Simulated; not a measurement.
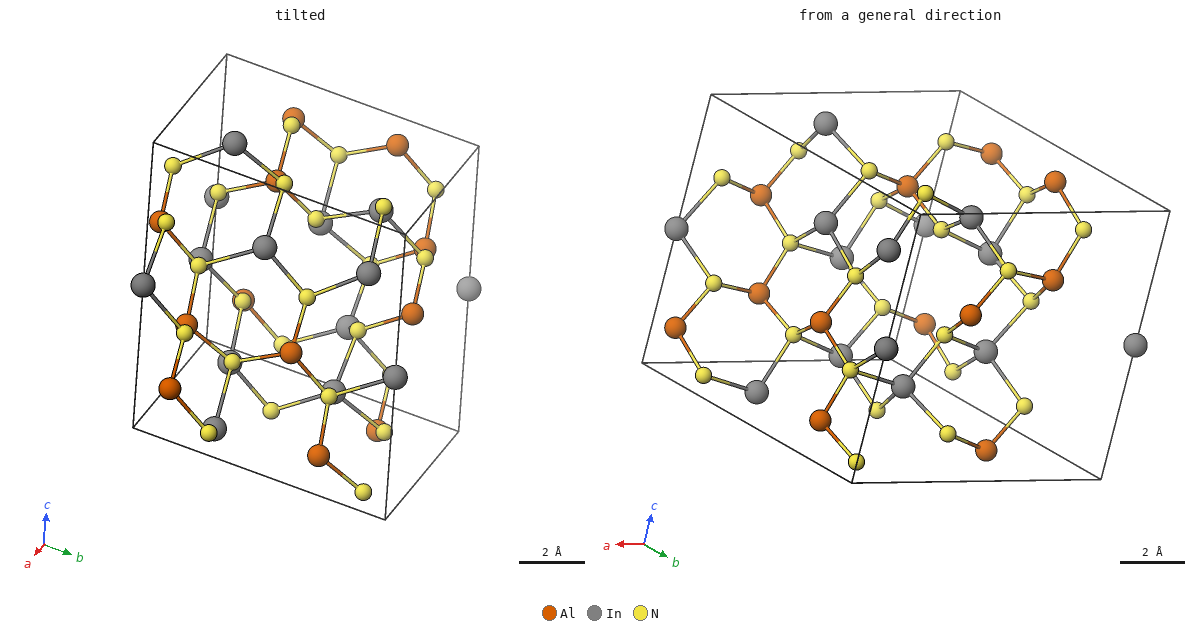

Ball-and-stick drawing of the structure, looking slightly off an axis and from a general direction. Thin lines show the supercell, with boundary atoms drawn in all their periodic places. The host is AlInN₂, in a cell of 40 sites, and the cell carries a charge of -1.

Q: Spot the defect.

A: An aluminium vacancy. Around the empty site lie four N at about 2.2 Å.

Method used: unnamed code, DFT PBE, scalar-relativistic, plane waves, PAW. It ran with a basis cut at 420 eV, a 2×2×2 mesh of k-points, Gaussian smearing of 0.01 eV, collinear spins.

Q: Does the defective cell carry a moment?

A: Yes, a net moment of 2.0 μB per cell in this solution.

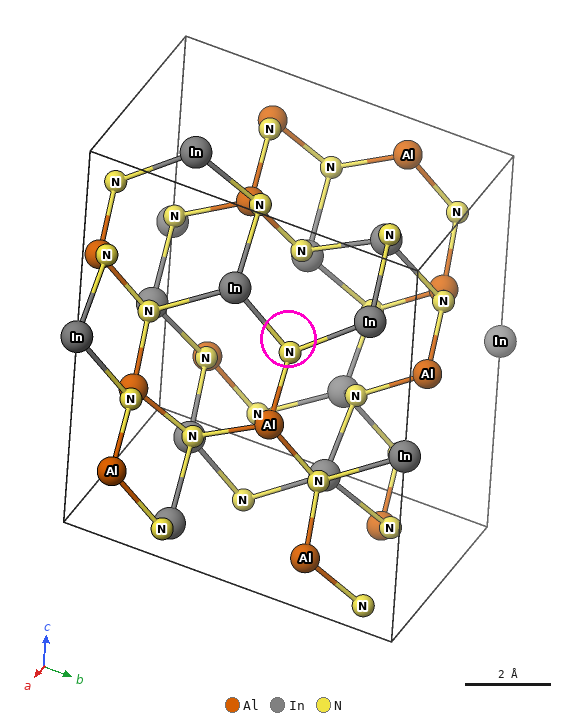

The same cell with a ring at the defect's site.

The atoms were relaxed in the host's cell with DFT PBE, scalar-relativistic, plane waves, PAW.

Time and hardware: the PBE relaxation behind this (39 atoms in its input) took 1.8 min (wall time) on 4 threads of Intel Xeon Platinum 8259CL (Skylake/Cascade Lake), with a peak memory of 2.1 GiB. The machine was shared, and the program was a development build.
